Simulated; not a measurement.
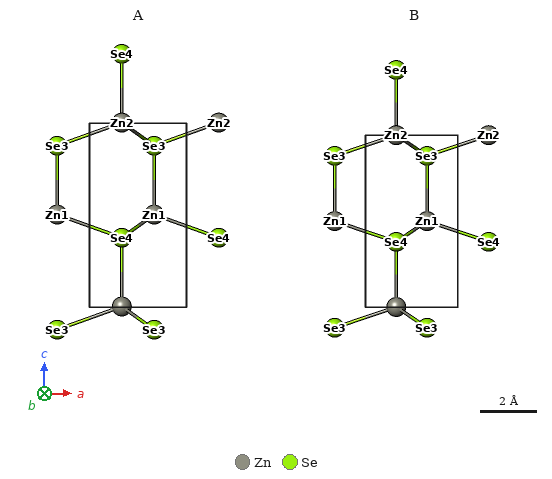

Two geometries of a crystal of ZnSe (a generated structure, set up in P6_3mc) (coarse preliminary run), drawn at one scale. One is the start of a relaxation, the other its converged end. A ball-and-stick model of the cell of the calculation, seen along the b axis.

Computed with DFT r2SCAN, scalar-relativistic, plane waves, PAW. (plane-wave cutoff 500 eV; k-point mesh 6 × 6 × 4; occupations gaussian; smearing width 0.1 eV; no spin polarisation; cell and atoms relaxed; force threshold 0.05 eV/Å; at most 60 steps)

Which geometry has the lower energy?

Answer. Structure A is the relaxed one. Case: O → Se on all its sites, cell and atoms relaxed. The largest moves relative to the cell, 0.018 Å, are those of Zn1, Zn2, Se3 and Se4. Zn2 goes along +c. Largest moves by element: Zn 0.018 Å, Se 0.018 Å. The volume changes by +18.0 %, with a = b 3.810 → 4.000 Å (+5.0 %), c 6.139 → 6.570 Å (+7.0 %). Among the contacts that change: Zn1–Se4 2.321 → 2.453 Å, Zn1–Se3 2.329 → 2.457 Å. The space group stays P6_3mc (No. 186). The energy falls by 0.588 eV per cell of the calculation in 3 accepted moves (4 points after the start). The largest force component goes from 0.087 to 0.00062 eV/Å. The pressure goes from 15.55 to −0.01 GPa. The SCF was repeated once at an unchanged geometry on a basis and grid sized afresh for the cell, which shifted the energy by 4.2 meV per cell of the calculation at most.

Timing: a run of the r2SCAN cell relaxation behind this (4 atoms in its input) needed 2.1 min on one thread of Intel Xeon at 2.5 GHz (Skylake/Cascade Lake), with a peak memory of 0.56 GiB. Command: `dft run input.yaml --threads 1 --pin off --max-ram 2560MiB --backend cpu --events-out ev --progress --plain --runs-dir out`. The host was shared, so the time is rough. The program was a development build.
